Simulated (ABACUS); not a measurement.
## Geometry relaxation of CdS (part 2 of 2)

The same run, continued: CdS (2 atoms in the cell); Kohn-Sham DFT of a periodic cell, LDA-PW92, GBRV ultrasoft 1.5 LDA, no spin polarisation (ABACUS 3.10.1); cutoff 544.23 eV, 6×6×6 k-mesh, fermi-dirac of 0.05 eV. The structure derives from an entry of the Crystallography Open Database.

**Output, continued**
```
 Largest gradient in force is 0.000000 eV/A.
 Threshold is 0.005000 eV/A.

 Largest gradient in stress is 23.082128 kbar.
 Threshold is 0.500000 kbar.

 Relaxation is not converged yet!
DIRECT COORDINATES
    atom                   x                   y                   z     mag                  vx                  vy                  vz
taud_Cd1            0.0000000000        0.0000000000        0.0000000000  0.0000        0.0000000000        0.0000000000        0.0000000000
taud_S1            0.7500000000        0.7500000000        0.7500000000  0.0000        0.0000000000        0.0000000000        0.0000000000

                          Volume (Bohr^3) = 317.190125
                             Volume (A^3) = 47.002671

 Lattice vectors: (Cartesian coordinate: in unit of a_0)
            +0.000000           +2.864383           +2.864383
            +2.864383           +0.000000           +2.864383
            +2.864383           +2.864383           +0.000000
 Reciprocal vectors: (Cartesian coordinate: in unit of 2 pi/a_0)
            -0.174558           +0.174558           +0.174558
            +0.174558           -0.174558           +0.174558
            +0.174558           +0.174558           -0.174558

 -------------------------------------------
 STEP OF RELAXATION : 2
 -------------------------------------------

[... set-up of the moved cell ...]

 PW ALGORITHM --------------- ION=   2  ELEC=   1--------------------------------
 Notice: Threshold on eigenvalues was too large.
 hsover_error=0.180000 > DRHO=0.000099
 Origin diag ethr = 0.010000
 New diag ethr = 0.000001

 Density error is 0.000050712037
                          Error Threshold = 0.000000548966
----------------------------------------------------------
     Energy           Rydberg                 eV
----------------------------------------------------------
 E_KohnSham     -138.7142953578      -1887.3048109215
 E_Harris       -138.6858727371      -1886.9181013269
 E_Fermi        0.4822220896         6.5609681197
----------------------------------------------------------

[... 3 further cycles ...]
 PW ALGORITHM --------------- ION=   2  ELEC=   5--------------------------------

 Density error is 0.000000002734
                          Error Threshold = 0.000000000088
----------------------------------------------------------
     Energy           Rydberg                 eV
----------------------------------------------------------
 E_KohnSham     -138.7143025325      -1887.3049085374
 E_KS(sigma->0) -138.7143024800      -1887.3049078239
 E_Harris       -138.7144748835      -1887.3072534941
 E_band         -0.3087947022        -4.2013674621
 E_one_elec     -36.0287179055       -490.1958551491
 E_Hartree      31.6772780790        430.9914790052
 E_xc           -47.4635844886       -645.7751965500
 E_Ewald        -86.8992781125       -1182.3253344165
 E_entropy(-TS) -0.0000001049        -0.0000014271
 E_descf        0.0000000000         0.0000000000
 E_exx          0.0000000000         0.0000000000
 E_Fermi        0.4834757215         6.5780246564
----------------------------------------------------------

 charge density convergence is achieved
 final etot is -1887.30490853740 eV
 EFERMI = 6.57802465644 eV

 STATE ENERGY(eV) AND OCCUPATIONS    NSPIN == 1
[... levels at 4 further k points ...]

------------------------------------------------------------------------------------------
 TOTAL-FORCE (eV/Angstrom)
------------------------------------------------------------------------------------------
                       Cd1         0.0000000000         0.0000000000         0.0000000000
                        S1         0.0000000000         0.0000000000         0.0000000000
------------------------------------------------------------------------------------------

----------------------------------------------------------------
 TOTAL-STRESS (KBAR)
----------------------------------------------------------------
        13.1969743849         0.0000000000        -0.0000000000
         0.0000000000        13.1969743849        -0.0000000000
         0.0000000000        -0.0000000000        13.1969743849
----------------------------------------------------------------
 TOTAL-PRESSURE: 13.196974 KBAR

 Largest gradient in force is 0.000000 eV/A.
 Threshold is 0.005000 eV/A.

 Largest gradient in stress is 13.196974 kbar.
 Threshold is 0.500000 kbar.

 Relaxation is not converged yet!
DIRECT COORDINATES
    atom                   x                   y                   z     mag                  vx                  vy                  vz
taud_Cd1            0.0000000000        0.0000000000        0.0000000000  0.0000        0.0000000000        0.0000000000        0.0000000000
taud_S1            0.7500000000        0.7500000000        0.7500000000  0.0000        0.0000000000        0.0000000000        0.0000000000

                          Volume (Bohr^3) = 322.972562
                             Volume (A^3) = 47.859539

 Lattice vectors: (Cartesian coordinate: in unit of a_0)
            +0.000000           +2.881684           +2.881684
            +2.881684           +0.000000           +2.881684
            +2.881684           +2.881684           +0.000000
 Reciprocal vectors: (Cartesian coordinate: in unit of 2 pi/a_0)
            -0.173510           +0.173510           +0.173510
            +0.173510           -0.173510           +0.173510
            +0.173510           +0.173510           -0.173510

 -------------------------------------------
 STEP OF RELAXATION : 3
 -------------------------------------------

[... set-up of the moved cell ...]

 PW ALGORITHM --------------- ION=   3  ELEC=   1--------------------------------
 Notice: Threshold on eigenvalues was too large.
 hsover_error=0.180000 > DRHO=0.000109
 Origin diag ethr = 0.010000
 New diag ethr = 0.000001

 Density error is 0.000091702776
                          Error Threshold = 0.000000604676
----------------------------------------------------------
     Energy           Rydberg                 eV
----------------------------------------------------------
 E_KohnSham     -138.7145508498      -1887.3082870682
 E_Harris       -138.7504024377      -1887.7960729460
 E_Fermi        0.4656487422         6.3354761603
----------------------------------------------------------

[... 3 further cycles ...]
 PW ALGORITHM --------------- ION=   3  ELEC=   5--------------------------------

 Density error is 0.000000004205
                          Error Threshold = 0.000000000352
----------------------------------------------------------
     Energy           Rydberg                 eV
----------------------------------------------------------
 E_KohnSham     -138.7145646450      -1887.3084747613
 E_KS(sigma->0) -138.7145645720      -1887.3084737682
 E_Harris       -138.7145363974      -1887.3080904324
 E_band         -0.5515133858        -7.5037245703
 E_one_elec     -36.8441302480       -501.2901092264
 E_Hartree      31.9515892416        434.7236738419
 E_xc           -47.4444807128       -645.5152763451
 E_Ewald        -86.3775427799       -1175.2267610456
 E_entropy(-TS) -0.0000001460        -0.0000019860
 E_descf        0.0000000000         0.0000000000
 E_exx          0.0000000000         0.0000000000
 E_Fermi        0.4639595028         6.3124928790
----------------------------------------------------------

 charge density convergence is achieved
 final etot is -1887.30847476125 eV
 EFERMI = 6.31249287897 eV

 STATE ENERGY(eV) AND OCCUPATIONS    NSPIN == 1
 1/4 kpoint (Cartesian) = 0.00000 0.00000 0.00000 (1459 pws)
       1      -6.802057       0.009259
       2      -2.071205       0.009259
       3      -2.071205       0.009259
       4      -2.071205       0.009259
       5      -1.533548       0.009259
       6      -1.533548       0.009259
       7       5.831644       0.009259
       8       5.831644       0.009259
       9       5.831644       0.009259
      10       6.735669       0.000002
      11      12.120470       0.000000
      12      12.120470       0.000000
      13      12.120470       0.000000

 2/4 kpoint (Cartesian) = 0.02892 0.02892 0.02892 (1426 pws)
       1      -6.680943       0.074074
       2      -2.029287       0.074074
       3      -2.029287       0.074074
       4      -1.973498       0.074074
       5      -1.534711       0.074074
       6      -1.534711       0.074074
       7       4.192728       0.074074
       8       5.601727       0.074074
       9       5.601727       0.074074
      10       7.958430       0.000000
      11      11.785889       0.000000
      12      12.457713       0.000000
      13      12.457713       0.000000

 3/4 kpoint (Cartesian) = 0.05784 0.05784 0.05784 (1441 pws)
       1      -6.435576       0.074074
       2      -1.961275       0.074074
       3      -1.961275       0.074074
       4      -1.579479       0.074074
       5      -1.515131       0.074074
       6      -1.515131       0.074074
       7       2.168024       0.074074
       8       5.186134       0.074074
       9       5.186134       0.074074
      10       8.587400       0.000000
      11      12.365202       0.000000
      12      12.711565       0.000000
      13      12.711565       0.000000

 4/4 kpoint (Cartesian) = 0.08675 0.08675 0.08675 (1458 pws)
       1      -6.312901       0.037037
       2      -1.938219       0.037037
       3      -1.938219       0.037037
       4      -1.490822       0.037037
       5      -1.490822       0.037037
       6      -1.118640       0.037037
       7       1.051408       0.037037
       8       4.993219       0.037037
       9       4.993219       0.037037
      10       8.611146       0.000000
      11      12.641376       0.000000
      12      12.641376       0.000000
      13      13.128557       0.000000

------------------------------------------------------------------------------------------
 TOTAL-FORCE (eV/Angstrom)
------------------------------------------------------------------------------------------
                       Cd1         0.0000000000         0.0000000000         0.0000000000
                        S1         0.0000000000         0.0000000000         0.0000000000
------------------------------------------------------------------------------------------

----------------------------------------------------------------
 TOTAL-STRESS (KBAR)
----------------------------------------------------------------
         0.2375347375        -0.0000000000         0.0000000000
        -0.0000000000         0.2375347375         0.0000000000
         0.0000000000         0.0000000000         0.2375347375
----------------------------------------------------------------
 TOTAL-PRESSURE: 0.237535 KBAR

 Largest gradient in force is 0.000000 eV/A.
 Threshold is 0.005000 eV/A.

 Largest gradient in stress is 0.237535 kbar.
 Threshold is 0.500000 kbar.

 Relaxation is converged!

 --------------------------------------------
 !FINAL_ETOT_IS -1887.3084747612520005 eV
 --------------------------------------------
```

**Standard output**
```
ABACUS v3.10.1

               Atomic-orbital Based Ab-initio Computation at UStc

 dft_functional readin is: LDA_X+LDA_C_PW
 dft_functional in pseudopot file is: PZ
 Please make sure this is what you need
 dft_functional readin is: LDA_X+LDA_C_PW
 dft_functional in pseudopot file is: PZ
 Please make sure this is what you need
 UNIFORM GRID DIM        : 32 * 32 * 32
 UNIFORM GRID DIM(BIG)   : 45 * 45 * 45
 UNIFORM GRID DIM(DENSE) : 45 * 45 * 45
func,idLDA_X 1
func,idLDA_C_PW 12
 ---------------------------------------------------------
 Cell relaxation calculations
 ---------------------------------------------------------
 SPIN    KPOINTS         PROCESSORS  THREADS
 1       16              4           4
 ---------------------------------------------------------
 Use plane wave basis
 ---------------------------------------------------------
 ELEMENT NATOM       XC
 Cd      1
 S       1
 ---------------------------------------------------------
 Initial plane wave basis and FFT box
 ---------------------------------------------------------
 -------------------------------------------
 STEP OF RELAXATION : 1
 -------------------------------------------
 START CHARGE      : atomic
 ITER       ETOT/eV          EDIFF/eV         DRHO
 DA1     -1.88679328e+03   0.00000000e+00   1.0314e-01
 DA2     -1.88722108e+03  -4.27797643e-01   2.5006e-02
 DA3     -1.88729385e+03  -7.27776598e-02   4.4237e-04
 DA4     -1.88729522e+03  -1.36601707e-03   1.7648e-06
 DA5     -1.88729527e+03  -4.62157703e-05   1.7273e-07
 DA6     -1.88729527e+03  -2.22600307e-07   6.2123e-09
----------------------------------------------------------------
 TOTAL-STRESS (KBAR)
----------------------------------------------------------------
       -23.0821280399        -0.0000000000         0.0000000000
        -0.0000000000       -23.0821280399        -0.0000000000
        -0.0000000000         0.0000000000       -23.0821280399
----------------------------------------------------------------
 TOTAL-PRESSURE: -23.082128 KBAR

 ETOT DIFF (eV)       : 0.000000
 LARGEST GRAD (eV/A)  : 0.000000
 -------------------------------------------
 STEP OF RELAXATION : 2
 -------------------------------------------
 ITER       ETOT/eV          EDIFF/eV         DRHO
 DA1     -1.88730481e+03   0.00000000e+00   5.0712e-05
 DA2     -1.88730490e+03  -8.61426575e-05   5.3779e-06
 DA3     -1.88730491e+03  -1.00377849e-05   6.2535e-07
 DA4     -1.88730491e+03  -1.22678525e-06   1.5856e-08
 DA5     -1.88730491e+03  -2.08679208e-07   2.7338e-09
----------------------------------------------------------------
 TOTAL-STRESS (KBAR)
----------------------------------------------------------------
        13.1969743849         0.0000000000        -0.0000000000
         0.0000000000        13.1969743849        -0.0000000000
         0.0000000000        -0.0000000000        13.1969743849
----------------------------------------------------------------
 TOTAL-PRESSURE: 13.196974 KBAR

 ETOT DIFF (eV)       : -0.009642
 LARGEST GRAD (eV/A)  : 0.000000
 -------------------------------------------
 STEP OF RELAXATION : 3
 -------------------------------------------
 ITER       ETOT/eV          EDIFF/eV         DRHO
 DA1     -1.88730829e+03   0.00000000e+00   9.1703e-05
 DA2     -1.88730845e+03  -1.63571354e-04   1.0359e-05
 DA3     -1.88730847e+03  -2.14047025e-05   1.3438e-06
 DA4     -1.88730847e+03  -2.41734625e-06   6.3343e-08
 DA5     -1.88730847e+03  -2.99645469e-07   4.2047e-09
----------------------------------------------------------------
 TOTAL-STRESS (KBAR)
----------------------------------------------------------------
         0.2375347375        -0.0000000000         0.0000000000
        -0.0000000000         0.2375347375         0.0000000000
         0.0000000000         0.0000000000         0.2375347375
----------------------------------------------------------------
 TOTAL-PRESSURE: 0.237535 KBAR

 ETOT DIFF (eV)       : -0.003566
 LARGEST GRAD (eV/A)  : 0.000000
```

**Trajectory as extended XYZ (Å, eV, eV/Å), 3 frames, from step=0 to step=2**
```
2
Lattice="0.0000 2.9165 2.9165 2.9165 0.0000 2.9165 2.9165 2.9165 0.0000" Properties=species:S:1:pos:R:3:forces:R:3 step=0 energy=-1887.29527 pressure_GPa=-2.31
Cd    0.0000    0.0000    0.0000    0.0000   0.0000   0.0000
S     4.3747    4.3747    4.3747    0.0000   0.0000   0.0000
2
Lattice="0.0000 2.8644 2.8644 2.8644 0.0000 2.8644 2.8644 2.8644 0.0000" Properties=species:S:1:pos:R:3:forces:R:3 step=1 energy=-1887.30491 pressure_GPa=1.32
Cd    0.0000    0.0000    0.0000    0.0000   0.0000   0.0000
S     4.2966    4.2966    4.2966    0.0000   0.0000   0.0000
2
Lattice="0.0000 2.8817 2.8817 2.8817 0.0000 2.8817 2.8817 2.8817 0.0000" Properties=species:S:1:pos:R:3:forces:R:3 step=2 energy=-1887.30847 pressure_GPa=0.02
Cd    0.0000    0.0000    0.0000    0.0000   0.0000   0.0000
S     4.3225    4.3225    4.3225    0.0000   0.0000   0.0000
```

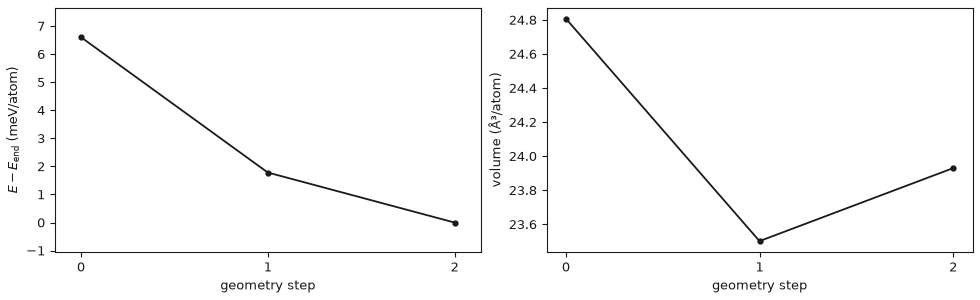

Progress of the relaxation, step by step (steps are counted from 0).

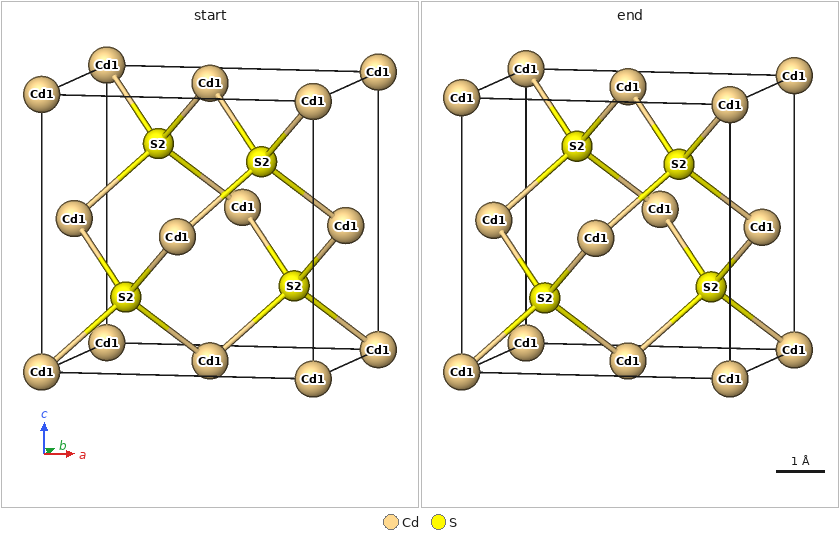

Before (left) and after (right) the relaxation, at one scale (ball-and-stick view of the cell 4 times as large as that of the calculation, set on its symmetry axes, seen slightly off an axis). No atom moves by more than 0.005 Å relative to the cell. Cell: a = b = c 5.833 → 5.763 Å (−1.2 %). Volume −3.5 %. Distances before and after: Cd1–S2 2.526 → 2.496 Å. The space group stays F-43m (No. 216). After 2 geometry steps the energy has fallen by 6.6 meV per atom. All forces vanish by symmetry, so only the cell relaxes. Pressure: −2.31 GPa at the start and 0.02 GPa at the end. (Atoms are counted from 1 in the order of the input.)

The run was set up as follows.

**Input**
```
INPUT_PARAMETERS
suffix              CdS
calculation         cell-relax
basis_type          pw
pseudo_dir          ./
symmetry            1
dft_functional      LDA_X+LDA_C_PW
ecutwfc             40
pseudo_rcut         10
nspin               1
nbands              13
ks_solver           dav
smearing_method     fd
smearing_sigma      0.00367493
scf_thr             1e-08
scf_nmax            100
mixing_type         broyden
mixing_beta         0.7
cal_force           1
cal_stress          1
ecutrho             320
relax_nmax          60
force_thr_ev        0.005
relax_method        cg
out_stru            1
stress_thr          0.5
kpar                4
```

**File STRU**
```
ATOMIC_SPECIES
Cd 112.4140 cd_lda_v1.uspp.F.UPF
S 32.0600 s_lda_v1.4.uspp.F.UPF

LATTICE_CONSTANT
1.8897261246

LATTICE_VECTORS
0.0000000000 2.9165000000 2.9165000000
2.9165000000 0.0000000000 2.9165000000
2.9165000000 2.9165000000 0.0000000000

ATOMIC_POSITIONS
Direct

Cd
0.0
1
0.0000000000 0.0000000000 0.0000000000 1 1 1

S
0.0
1
0.7500000000 0.7500000000 0.7500000000 1 1 1
```

**File KPT**
```
K_POINTS
0
Gamma
6 6 6 0 0 0
```

Run as:
```bash
OMP_NUM_THREADS=1 mpirun -np 4 abacus > log
```

**Results in brief**

| quantity | value |
| --- | --- |
| outcome | converged |
| space group (tolerance 0.01 Å) | F-43m (216) |
| electrons treated | 18 |
| free energy | −1887.3085 eV |
| Fermi energy | 6.312 eV |
| gap on the k-point mesh | 0.90 eV |
| pressure | 0.02 GPa |
| final volume | 47.86 Å³ |
| largest force (length of the vector) at the end | under 0.001 eV/Å |
| final cell | a = 4.075 Å, b = 4.075 Å, c = 4.075 Å, α = 60.00°, β = 60.00°, γ = 60.00° |
| hardware | 4 threads of AMD EPYC (Zen 5), 16 GiB of memory available, shared host |
